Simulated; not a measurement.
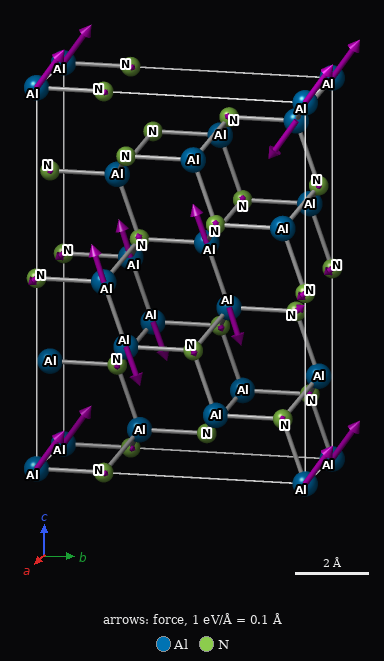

Starting geometry of an interface cell of composition AlN with the computed forces as purple arrows. Style: ball-and-stick. Shown: the cell of the calculation, slightly off an axis.

Case: antiphase boundary on (2 1 1), species swapped.

Method: DFT PBE, scalar-relativistic, plane waves, PAW. (plane-wave cutoff 420 eV; k-point mesh 8 × 4 × 2; occupations gaussian; smearing width 0.05 eV; no spin polarisation; cell relaxed at fixed a, b, alpha, beta, gamma; force threshold 0.02 eV/Å; at most 45 steps)

What follows when this structure is relaxed?

It isn't relaxed: the largest force vector, on Al atoms, is 13.84 eV/Å. The final displacements follow the starting forces only in part (cosine between the two patterns 0.54). The largest moves relative to the cell, 0.45 Å, are those of N atoms. Largest moves by element: N 0.45 Å, Al 0.44 Å. The drawn cell changes as follows: a unchanged at 3.114 Å, b unchanged at 7.627 Å, c 10.786 → 11.190 Å (+3.7 %); the volume changes by +3.7 %. Some distances before and after: Al–Al 1.907 → 2.575 Å, Al–Al 1.907 → 2.534 Å, N–N 1.907 → 1.557 Å, Al–N 1.907 → 1.837 Å. New near contacts form: N–N (1.91 → 1.56 Å). Among the angles between lasting bonds that change: Al–Al–Al 109.5° → 75.8°, N–Al–N 109.5° → 127.1°, Al–N–Al 109.5° → 122.2°. Over 7 accepted moves (11 points after the start) the energy falls by 14.008 eV per cell of the calculation. The largest force component goes from 11 to 0.0098 eV/Å. Pressure: 22.70 GPa at the start and 2.33 GPa at the end. The line search rejected the trial steps at points 4, 6 of the run, counted from 0. At 2 points the geometry stayed and the basis and grid were re-selected for the new cell (energy shift of 37.3 meV per cell of the calculation at most each time). The run took 5.1 min on 4 threads of Arm Neoverse N1, on a shared host, peak memory 1.1 GiB.
